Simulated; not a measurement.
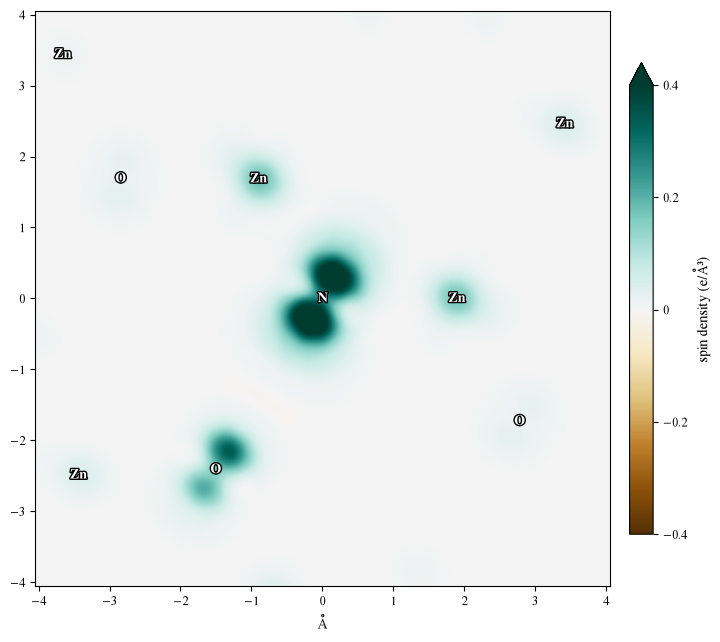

Figure. N on an oxygen site in ZnO (64-site supercell, relaxed). Spin density (up less down): a map on a plane through the defect site (centre) and two of its neighbours; periodic copies of the defect may show near the edges.

Host space group P4_2/mnm; k mesh 2×2×2, Gaussian smearing of 0.05 eV; spin-polarised. The host cell comes from a database of computed structures, not from a measurement. Periodic copies of the defect are only 8.5 Å apart, so its states may overlap. The defect started at one place with small seeded moments; other sites and spin states weren't tried.

Level of theory: DFT PBE, scalar-relativistic, plane waves, PAW.

In a PAW calculation such maps are meaningful between the atoms, not at the nuclei.

How large is the moment, and where does it sit?

Answer. The supercell carries 0.9 μB.
The unpaired spin is localised: about 80 % of it stands above the even share that like atoms far from the site hold, and about 55 % lies on the five atoms within 2.0 Å of the site, out of 64. The largest shares are on the N atom at the site (40 %) and one O atom 2.8 Å from the site (10 %).
Shares are sums over atomic cells sized by the Bader volumes, so neighbours' cells catch the tails of the central atom's orbitals, and their own moments can be near zero or opposite.
The cell has no gap at its Fermi level, so the moment rests on partly filled levels; PBE's spreading of carriers and the small cell can cause this, and an isolated defect may keep a whole moment.

Run times: 4.2 min (neutral defect) and 21 s (perfect supercell), on 8 threads of Arm Neoverse V1 (shared host).
